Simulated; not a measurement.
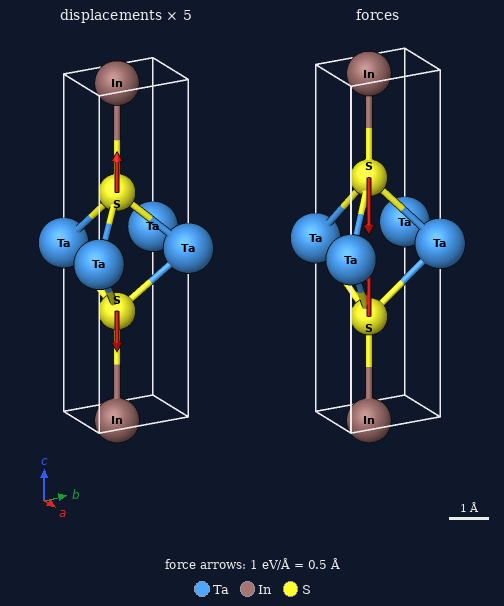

Left: a crystal of TaInS₂ (set up in P-6m2) in its unrelaxed database cell, with red arrows for the displacements applied to it (without the part that the change of the cell carries along). Right: the displaced structure with the computed forces. Besides, the cell is strained by +2.8 % along c and −0.2 % across it (volume +2.4 %). The picture is a ball-and-stick view of the cell of the calculation, seen slightly off an axis.

Method: DFT PBE, scalar-relativistic, plane waves, PAW. Settings: plane-wave cutoff 420 eV; k-point mesh 15 × 15 × 6; occupations gaussian; smearing width 0.1 eV; no spin polarisation.

Q: Where do the forces point?

A: The S atoms are displaced by 0.22 Å relative to the cell. No relaxation follows. It costs 200 meV per atom. The pressure goes from 1.6 to −8.7 GPa. The principal stresses (compression positive) are −16.1 GPa along c and −5.0 GPa across it. The largest forces, 3 eV/Å, act on 2 S atoms of the calculation's cell. The forces point straight back along the displacements (cosine −1.00). It is metallic before and after. Among the bonded contacts that change: S–Ta 2.465 → 2.635 Å, In–S 2.862 → 2.724 Å. The space group stays P-6m2 (No. 187).

Cost: of two timed runs behind this (PBE single point; inputs of 4 atoms), the shorter took 36 s of wall time and the longer 38 s, on one thread (processor not recorded). The program was a development build.
